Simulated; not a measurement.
# CrAgO2 (R-3m): settings compared, part 2 of 3

The steps go on from the part before.

### Step 3. Single point, LDA+U, collinear spin, ferromagnetic start

input.yaml reads:

```yaml
crystal:
  lattice:
    - [1.49250042, 0.86169552, 6.16999799]
    - [-1.49250042, 0.86169552, 6.16999799]
    - [0.0, -1.72339103, 6.16999799]
  atoms:
    - { symbol: Cr, position: [0.5, 0.5, 0.5], spin: 3.0 }
    - { symbol: Ag, position: [0.0, 0.0, 0.0] }
    - { symbol: O, position: [0.1119, 0.1119, 0.1119] }
    - { symbol: O, position: [0.8881, 0.8881, 0.8881] }
hamiltonian:
  xc: lda
  pseudopotentials: { kind: paw }
  hubbard:
    sites:
      - { species: Ag, l: d, u_eff: 6.0 }
      - { species: Cr, l: d, u_eff: 6.0 }
magnetization:
  spin_polarized: true
  initial_magnetization: 3.0
  spin_locking: { lock_magnetization: hard }
kpoints:
  mp_grid: { grid: [7, 7, 7] }
scf:
  occupations: { method: gaussian, width: 0.05 }
output:
  forces: true
  stress: true
  eigenvalues: true
```

Potentials or basis: built-in PAW.

On the command line:

```
$ dft run input.yaml --threads 2 --pin off --max-ram 5632MiB --backend cpu --events-out ev --progress --plain --runs-dir out
```

What it wrote:

```text
Warning: output.stress: scf.convergence.dr2_threshold = 1e-7 eV (the SCF's general default) is looser than the 4e-10 eV advised for a printed stress (1e-10 eV for each atom of the cell: 4). What an SCF threshold leaves in a stress goes as its square root, and in the free energy as the threshold itself, and one threshold admits the most on a small cell: of the crystals measured, under no hybrid functional and no lock of the moments, on runs that ended without the residual-converged pass, on stresses that held no estimate of that error, the worst erred by over 100 MPa in a component at 1e-7 eV an atom and by under 5 at 1e-10. Set scf.convergence.dr2_threshold to 4e-10 eV or tighter. The threshold is an SCF's pass mark: one that does not reach it within its budget of iterations ends unconverged, or closes short of it on a stop that the run arms, and scf.convergence.dr2_threshold's page says what that costs each kind of run
Warning: RAYON_NUM_THREADS=2 ignored (pool sized by the plan → 2); use --threads N
basis.fft_grid_basis auto: the FFT boxes are laid along the combinations [[1, 0, -1], [0, 1, -1], [0, 0, 1]] of the cell's own vectors, 2.985, 2.985 and 6.406 Å long. The dense box has 20×20×45 points. Along the cell's own vectors, as sized, it would have 45×45×45, 5.06 times as many. Of the 12 symmetry operations that the crystal satisfies within crystal.symmetry.tolerance (time reversal apart; of a slab, those that keep its plane) the dense box along the cell's own vectors carries 12, and the one as laid loses 8 of those. basis.fft_grid_basis: typed keeps the cell's own vectors: state it where this run's energies or levels are differenced outside the engine with another run's, or held beside a run that keeps those vectors.
Cr: projections on atomic orbitals take those of the free atom [Ne] 3s2 3p6 3d5 4s1, of charge +0.00 (hamiltonian.pseudopotentials.projection_atoms); the dataset's partial waves leave at most 7.0e-7 of an orbital's norm unspanned inside its sphere
Ag: projections on atomic orbitals take those of the free atom [Ar 3d10] 4s2 4p6 4d10 5s1, of charge +0.00 (hamiltonian.pseudopotentials.projection_atoms); the dataset's partial waves leave at most 1.2e-5 of an orbital's norm unspanned inside its sphere
O: projections on atomic orbitals take those of the free atom [He] 2s2 2p4, of charge +0.00 (hamiltonian.pseudopotentials.projection_atoms); the dataset's partial waves leave at most 1.9e-8 of an orbital's norm unspanned inside its sphere
Engine: dft, aarch64-unknown-linux-gnu
Pseudopotentials: kind: paw
Pseudopotential: Cr, paw, valence charge 14, recommended cutoff 420 eV (normal), Cr.paw
Pseudopotential: Ag, paw, valence charge 19, recommended cutoff 420 eV (normal), Ag.paw
Pseudopotential: O, paw, valence charge 6, recommended cutoff 420 eV (normal), O.paw
Functional definition: SPW92
  exchange = slater_x
  correlation = pw_c
Crystal: 4 atoms, lattice volume = 47.611 Å³
Basis set: ecut = 420 eV, 915 PW (Γ), FFT grids on a1−a3, a2−a3, a3
Bands: 29, of which v1, the nominal top of the filled ones, is band 23 counted from 1 (22 counted from 0)
Symmetry: 12 space group operations
Space group: R-3m (ITA 166), of the structure as read, at distance tolerance 3.6e-5 Å
Magnetic group: BNS 166.97 (UNI 1327), of the structure as read, at distance tolerance 3.6e-5 Å
k-points: 44 of 343
Non-local potential: Cr, projectors of the file, l = 0: 3, l = 1: 2, l = 2: 3, l = 3: 1
Non-local potential: Ag, projectors of the file, l = 0: 3, l = 1: 2, l = 2: 2, l = 3: 1
Non-local potential: O, projectors of the file, l = 0: 2, l = 1: 2, l = 2: 1
PAW form: soft (Blöchl's): semilocal exchange-correlation on the pseudo side does not see the compensation charge
PAW frozen core: Cr, regenerated for the run's functional, and the local potential with it (the file was generated under x = pbe(κ = 0.804, μ = 0.2195149727645171), c = pbe(β = 0.06672455060314922))
PAW frozen core: Ag, regenerated for the run's functional, and the local potential with it (the file was generated under x = pbe(κ = 0.804, μ = 0.2195149727645171), c = pbe(β = 0.06672455060314922))
PAW frozen core: O, regenerated for the run's functional, and the local potential with it (the file was generated under x = pbe(κ = 0.804, μ = 0.2195149727645171), c = pbe(β = 0.06672455060314922))
PAW one-centre angular grid: Cr, 590 points (default); XC on 64 Gauss nodes
PAW one-centre angular grid: Ag, 590 points (default); XC on 64 Gauss nodes
PAW one-centre angular grid: O, 110 points (default); XC on 64 Gauss nodes
Initial density: superposition of atomic densities (chi_scale 0.1, normalization cell, long waves kept (reshape's long-wave potential 0.55 eV rms))
Starting moments: Σ|m| = 3 μB on 1 of 4 sites
Initial wavefunctions: pseudopotential atomic-orbital guess
Functional: x = slater, c = lda
SCF iter   1: F=—  HF=-11886.559850 eV  |F-HF|=—  |Δ(HF+E_count)|=         —  Δρ=4.99e-2 (↑4.99e-2 ↓3.44e-2)  dr2=2.86e0  dr2_m=2.91e-1  M=3.000 μB ∫|m|=3.583 μB  β_m=0.30  ethr=3.10e-3  ⟨swp⟩=5.0  Hψ=8733  notcnv=0
preconditioner: auto → Kerker (q_TF=auto, 2.703 Å⁻¹)  [metal: Δε(μ)=0.010 eV  Ē_g=11.147 eV  σ=0.050 eV  W_gap=0.11  n_scr=16 (ndim 8)  ℏωp=29.0 eV  f_vac=0.000  D(μ)=0.49/eV (n_scr^D=2)]
[... 14 lines left out ...]
SCF iter  13: F=-11887.825665 eV  HF=-11887.825665 eV  |F-HF|=9.31e-10  |Δ(HF+E_count)|=   8.09e-9  Δρ=2.17e-6 (↑2.17e-6 ↓1.31e-6)  dr2=2.53e-9  dr2_m=5.36e-10  M=3.000 μB ∫|m|=3.327 μB  ethr=7.00e-11  ⟨swp⟩=1.9  Hψ=6875  notcnv=0
SCF 1 converged in 13 iterations: F = -11887.825665 eV  dr2 = 2.53e-9
SCF converged after 13 iterations
Stability checked in part: among states of this total moment the steps that led to this state did not find it unstable. No probe was made; neither looks for a lower state of another moment (fixed_total_moment; see scf.lower_state_search)
an eigenvalue changed by more than its tolerance at an iteration that met the thresholds in force, so the SCF went on 1 time: the last check found none over its tolerance
Magnetization: 3.0000 μB (24.0000 up, 21.0000 down)
Absolute magnetization: 3.3288 μB (∫|ρ↑−ρ↓|, with the PAW one-centre terms)
Spin contamination: 0.0513 ħ² per cell (⟨S²⟩ above its minimum at these occupations)
Per-site moments (μB) at R_I (Å): [(2.5430654996476276, 0.8247655154434268), (0.0005686132971554178, 0.8543981841627376), (-0.07107801628075217, 0.8247655154434268), (-0.07107801628075232, 0.8247655154434268)]
Free energy (F): -11887.825665 eV
Harris-Foulkes:  -11887.825665 eV  (|F-HF|=9.31e-10)
Internal energy: -11887.825665 eV  (E = F + TS)
E sigma→0 (E₀):  -11887.825665 eV
Fermi energy:    12.132752 (↑ 12.193515, ↓ 11.865241) eV
--- Per-component energies (eV) ---
  E_band       = -551.119059
  E_kinetic    = 1216.180895
  E_local      = -4619.960763  (includes V_loc(G=0)·N_el)
  E_nonlocal   = 273.171329
  E_hartree    = 1968.774941
  E_xc         = -464.602906
  E_vxc        = -595.409788  (∫ρ·V_xc dr)
  E_hubbard    = 3.532250  (on-site DFT+U / exact-exchange correction)
  E_vhub       = -35.277302  (the Hubbard potential's part of the band-sum identity)
  E_paw        = -5206.943283  (= ΣΔE_a)
  E_vpaw       = -727.377468  (= ΣTr[D̂ρ^β])
  E_aug_tail   = 0.005546  (compensation charges beyond the density's cutoff)
  E_ewald      = -5059.267449
  E_core_change = 1.283775  (= ΣΔE_core)
  E_smearing   = -0.000000  (= −TS)
  E_closure    = -0.000000  (closes the sum)
  Σ components = -11887.825665   (vs F -11887.825665, Δ=0.00e0)
--- Forces (eV/Å), atoms counted from 1 ---
  atom   1  Cr     0.00000000     0.00000000    -0.00000000
  atom   2  Ag     0.00000000     0.00000000     0.00000000
  atom   3  O      0.00000000     0.00000000     0.69350541
  atom   4  O     -0.00000000    -0.00000000    -0.69350541
  max |Σ_I F_I| component: 9.25e-18 eV/Å
--- Stress (GPa, compression-positive) ---
       -3.106546       0.000000       0.000000
        0.000000      -3.106546       0.000000
        0.000000       0.000000      -2.235317
  P = ⅓ Tr σ = -2.8161 GPa (-28.161 kbar)
--- Band table (eV; the first three rows and the last of 88) ---
  k-point 0 ↑: bands = ["-78.3409", "-60.5138", "-41.8924", "-41.8909", "-41.8909", "-32.1329", "-32.0999", "-32.0999", "-7.0867", "-5.4027", "3.4297", "5.4502", "5.7604", "5.7604", "6.0030", "6.0030", "6.9574", "6.9574", "8.9131", "8.9769", "8.9769", "9.4962", "10.1677", "10.1677", "13.6402", "15.4119", "15.4119", "18.1604", "20.3880"]
  k-point 1 ↑: bands = ["-78.3387", "-60.5064", "-41.9080", "-41.8953", "-41.8906", "-32.1344", "-32.1272", "-32.1074", "-6.8732", "-5.4039", "3.6897", "5.4450", "5.5284", "5.8944", "6.0044", "6.0769", "6.6509", "7.1032", "8.5125", "8.5412", "9.2795", "9.6177", "10.0250", "10.4295", "13.9529", "14.9562", "15.3274", "18.9803", "20.9546"]
  k-point 2 ↑: bands = ["-78.3344", "-60.4956", "-41.9455", "-41.9048", "-41.8864", "-32.2091", "-32.1241", "-32.1141", "-6.3589", "-5.4273", "4.2900", "4.7180", "5.1349", "5.7891", "6.1237", "6.6000", "6.6664", "7.6088", "7.9393", "7.9946", "9.5991", "9.7764", "10.0960", "10.4212", "14.1766", "14.7874", "15.2279", "20.5622", "21.6970"]
  k-point 43 ↓: bands = ["-78.3359", "-57.4561", "-41.9077", "-41.8952", "-41.8914", "-29.2003", "-29.1700", "-29.1223", "-6.6271", "-5.6783", "5.2047", "5.6410", "6.0137", "6.0346", "6.3648", "6.7537", "6.8621", "8.1613", "8.6548", "9.8015", "10.2354", "14.5127", "16.1483", "16.4757", "16.8296", "17.3841", "17.4380", "18.1530", "22.1159"]
Occupation matrices written to <dir>
```

Wall time 6.4 s (2 threads of Arm Neoverse V2, shared host); peak memory 0.45 GiB.

What came out:

```yaml
Free_energy: -11887.8257 eV
Pressure: -2.8 GPa
Largest_force: 0.694 eV/Å
Net_moment: 3.00 μB per cell
Absolute_moment: 3.33 μB per cell
Site_moments: Cr +2.54; Ag +0.00; O -0.07 μB
```

Forces on the atoms (eV/Å):
```
Cr   0.000  0.000  0.000
Ag   0.000  0.000  0.000
O    0.000  0.000  0.694
O    0.000  0.000 -0.694
```

Stress tensor (GPa, compression positive):
```
-3.11  0.00  0.00
 0.00 -3.11  0.00
 0.00  0.00 -2.24
```

Eigenvalues of the final occupation matrices:
```
  site  spin  trace               eigenvalues
site 1     1   3.66  0.35 0.35 0.99 0.99 0.99
site 1     2   0.63  0.06 0.07 0.07 0.21 0.21
site 2     1   4.91  0.93 0.99 0.99 1.00 1.00
site 2     2   4.91  0.93 0.99 0.99 1.00 1.00
```

Caveat: the magnetic or orbital state may not be the lowest; the pressure holds a Pulay correction of +0.8 GPa for the finite cutoff; the total moment is fixed, so each spin has its own Fermi level; a cell with one magnetic atom can't hold antiferromagnetic order, which such compounds often take; the thresholds are loose for stress. The state reached can hang on the start; a lower one may exist.

### Step 4. Single point, PBE+U, collinear spin, random start

input.yaml reads:

```yaml
crystal:
  lattice:
    - [1.49250042, 0.86169552, 6.16999799]
    - [-1.49250042, 0.86169552, 6.16999799]
    - [0.0, -1.72339103, 6.16999799]
  atoms:
    - { symbol: Cr, position: [0.5, 0.5, 0.5], spin: 2.3 }
    - { symbol: Ag, position: [0.0, 0.0, 0.0] }
    - { symbol: O, position: [0.1119, 0.1119, 0.1119] }
    - { symbol: O, position: [0.8881, 0.8881, 0.8881] }
hamiltonian:
  xc: pbe
  pseudopotentials: { kind: paw }
  hubbard:
    sites:
      - { species: Ag, l: d, u_eff: 5.0 }
      - { species: Cr, l: d, u_eff: 5.0 }
magnetization:
  spin_polarized: true
kpoints:
  mp_grid: { grid: [7, 7, 7] }
scf:
  occupations: { method: gaussian, width: 0.05 }
output:
  forces: true
  stress: true
  eigenvalues: true
  write_density: true
  write_potential: true
  elf: true
  volumetric_format: npy
```

Potentials or basis: built-in PAW.

On the command line:

```
$ dft run input.yaml --threads 2 --pin off --max-ram 5632MiB --backend cpu --events-out ev --progress --plain --runs-dir out
```

What it wrote:

```text
Warning: RAYON_NUM_THREADS=2 ignored (pool sized by the plan → 2); use --threads N
basis.fft_grid_basis auto: the FFT boxes are laid along the combinations [[1, -1, 0], [0, 1, 0], [0, -1, 1]] of the cell's own vectors, 2.985, 6.406 and 2.985 Å long. The dense box has 20×45×20 points. Along the cell's own vectors, as sized, it would have 45×45×45, 5.06 times as many. Of the 12 symmetry operations that the crystal satisfies within crystal.symmetry.tolerance (time reversal apart; of a slab, those that keep its plane) the dense box along the cell's own vectors carries 12, and the one as laid loses 8 of those. basis.fft_grid_basis: typed keeps the cell's own vectors: state it where this run's energies or levels are differenced outside the engine with another run's, or held beside a run that keeps those vectors. Those combinations have planes normal to reciprocal vector 3, as the cell's own vectors have. Each planar average written beside output.write_density, output.write_potential has a row for each plane of the box: 20. The volumetric files lie along those combinations, not along the cell's own vectors: a cube or XSF file states them, and fields.json those of NumPy files.
Cr: projections on atomic orbitals take those of the free atom [Ne] 3s2 3p6 3d5 4s1, of charge +0.00 (hamiltonian.pseudopotentials.projection_atoms); the dataset's partial waves leave at most 7.0e-7 of an orbital's norm unspanned inside its sphere
Ag: projections on atomic orbitals take those of the free atom [Ar 3d10] 4s2 4p6 4d10 5s1, of charge +0.00 (hamiltonian.pseudopotentials.projection_atoms); the dataset's partial waves leave at most 1.2e-5 of an orbital's norm unspanned inside its sphere
O: projections on atomic orbitals take those of the free atom [He] 2s2 2p4, of charge +0.00 (hamiltonian.pseudopotentials.projection_atoms); the dataset's partial waves leave at most 1.9e-8 of an orbital's norm unspanned inside its sphere
[... 5 set-up lines as earlier in the session ...]
[... 80 lines left out ...]
        8.402387       0.000000       0.000000
        0.000000       8.402387       0.000000
        0.000000       0.000000      12.434974
  P = ⅓ Tr σ = 9.7466 GPa (97.466 kbar)
--- Band table (eV; the first three rows and the last of 88) ---
  k-point 0 ↑: bands = ["-78.2395", "-60.6897", "-41.7266", "-41.7238", "-41.7238", "-31.9951", "-31.9444", "-31.9444", "-6.9063", "-5.3124", "4.1110", "6.1467", "6.5352", "6.5352", "6.6773", "6.6773", "7.7111", "7.7111", "9.3715", "9.6205", "9.6205", "10.1080", "10.5819", "10.5819", "14.1080", "15.9953", "15.9953", "18.7006", "20.8912"]
  k-point 1 ↑: bands = ["-78.2374", "-60.6832", "-41.7405", "-41.7281", "-41.7248", "-31.9896", "-31.9775", "-31.9517", "-6.7025", "-5.3142", "4.3662", "6.1328", "6.2806", "6.6196", "6.7633", "6.7781", "7.4125", "7.8392", "9.0989", "9.1063", "9.7646", "10.1855", "10.5301", "10.8900", "14.4304", "15.5430", "15.9180", "19.5274", "21.4602"]
  k-point 2 ↑: bands = ["-78.2334", "-60.6732", "-41.7774", "-41.7375", "-41.7206", "-32.0499", "-31.9768", "-31.9678", "-6.2121", "-5.3386", "4.9585", "5.4234", "5.9117", "6.5237", "6.8497", "7.3580", "7.3804", "8.3286", "8.4744", "8.5476", "10.0775", "10.3435", "10.6413", "10.9133", "14.7071", "15.3560", "15.8285", "21.1157", "22.2104"]
  k-point 43 ↓: bands = ["-78.2343", "-57.5581", "-41.7395", "-41.7273", "-41.7249", "-28.9513", "-28.9221", "-28.8708", "-6.5028", "-5.5821", "5.8972", "6.4079", "6.7659", "6.7843", "7.1186", "7.2200", "7.3320", "8.5015", "9.0595", "10.2321", "10.6443", "14.9983", "16.4693", "16.8167", "17.2199", "17.6459", "17.6688", "18.6906", "22.8403"]
Occupation matrices written to <dir>
```

v_z.tsv:

```text
# z_ang	v_es[eV]	v_tot_up[eV]	v_tot_dn[eV]
# format = dft-planar-average/11
# xc	pbe
# density_cutoff_ev	1680
# datasets	Cr=:simpson_from_first_knot:soft	Ag=:simpson_from_first_knot:soft	O=:simpson_from_first_knot:soft
# lattice	1.492500418	0.861695520	6.169997990
# lattice	-1.492500418	0.861695520	6.169997990
# lattice	0.000000000	-1.723391034	6.169997990
# sites	4
# site	24	0.000000000	0.000000002	9.254996985
# site	47	0.000000000	0.000000000	0.000000000
# site	8	0.000000000	0.000000001	2.071268325
# site	8	0.000000000	0.000000004	16.438725645
0.000000	4.432054e0	-8.984314e0	-8.982308e0
0.320308	4.644627e0	-8.651560e0	-8.608941e0
0.640617	5.307569e0	-7.650918e0	-7.525865e0
0.960925	6.170529e0	-6.309872e0	-6.103153e0
1.281233	6.796230e0	-5.162532e0	-4.867843e0
1.601541	7.336554e0	-4.111719e0	-3.724373e0
[... 12 lines left out ...]
5.765549	5.307569e0	-7.650918e0	-7.525865e0
6.085857	4.644627e0	-8.651560e0	-8.608941e0
```

It took 8 s on 2 threads of Arm Neoverse V2, shared host; peak memory 0.46 GiB.

What came out:

| Item | Value |
| --- | --- |
| Free energy | -12100.2819 eV |
| Pressure | 9.7 GPa |
| Largest force | 0.569 eV/Å |
| Band gap on the k mesh | 2.10 eV, indirect (least direct gap 2.76 eV) |
| Net moment | 3.00 μB per cell |
| Absolute moment | 3.26 μB per cell |
| Site moments | Cr +2.52; Ag +0.00; O -0.05 μB |

Forces on the atoms (eV/Å):
```
Cr   0.000  0.000  0.000
Ag   0.000  0.000  0.000
O    0.000  0.000  0.569
O    0.000  0.000 -0.569
```

Levels at points of the mesh, in eV from the valence-band top:
Spin up:
| k point | band 20 | band 21 | band 22 | band 23 | band 24 | band 25 | band 26 | band 27 | band 28 | band 29 |
| --- | --- | --- | --- | --- | --- | --- | --- | --- | --- | --- |
| (0.00, 0.00, 0.00) | -1.98 | -1.98 | -1.49 | -1.02 | -1.02 | 2.51 | 4.40 | 4.40 | 7.10 | 9.29 |
Spin down:
```
           k point  band 19  band 20  band 21  band 22  band 23  band 24
(0.00, 0.00, 0.00)    -2.28    -1.11    -1.11     2.10     4.94     4.94
```

Eigenvalues of the final occupation matrices:
| site | spin | trace | eigenvalues |
| --- | --- | --- | --- |
| site 1 | 1 | 3.63 | 0.33 0.33 0.99 0.99 0.99 |
| site 1 | 2 | 0.65 | 0.06 0.07 0.07 0.22 0.22 |
| site 2 | 1 | 4.91 | 0.93 0.99 0.99 1.00 1.00 |
| site 2 | 2 | 4.91 | 0.93 0.99 0.99 1.00 1.00 |

Axes a, b and c in the maps are those of the conventional cell.

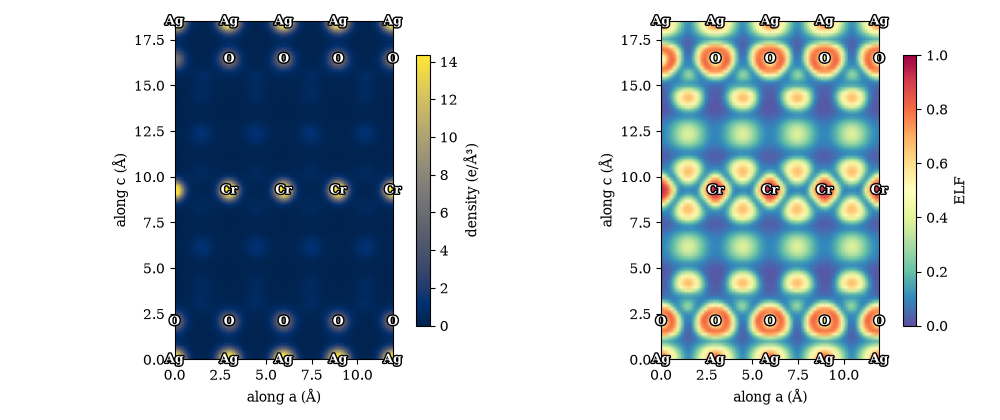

Density (left) and ELF (right) in the ac plane at y = 0.000 (fractional), which holds Cr and Ag and O. Only atoms in the plane are labelled; the density scale stops at 14.35 e/Å³. Both are smooth pseudo-fields of the valence electrons: close to the nuclei they are not physical.

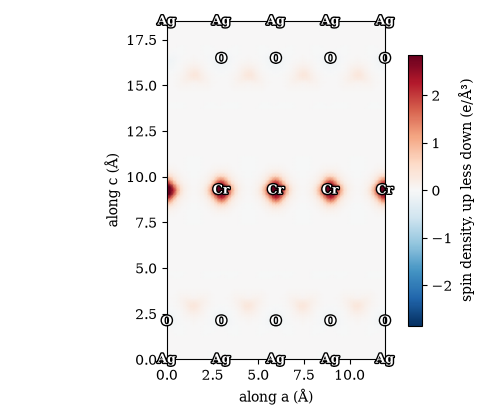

Spin density in the ac plane at y = 0.000 (fractional), which holds Cr and Ag and O.

Maxima of ELF: 0.84 on the O–Cr line, 0.7 Å from O; 0.83 in the shell around O, 0.6 Å from O.

Caveat: the magnetic or orbital state may not be the lowest; odd divisions of the mesh miss points on the zone boundary, where band edges often lie, so the gap on the mesh can be too wide; the pressure holds a Pulay correction of +0.6 GPa for the finite cutoff; a cell with one magnetic atom can't hold antiferromagnetic order, which such compounds often take. A k mesh can miss the band edges.

(Part 2 of 3 ends here.)
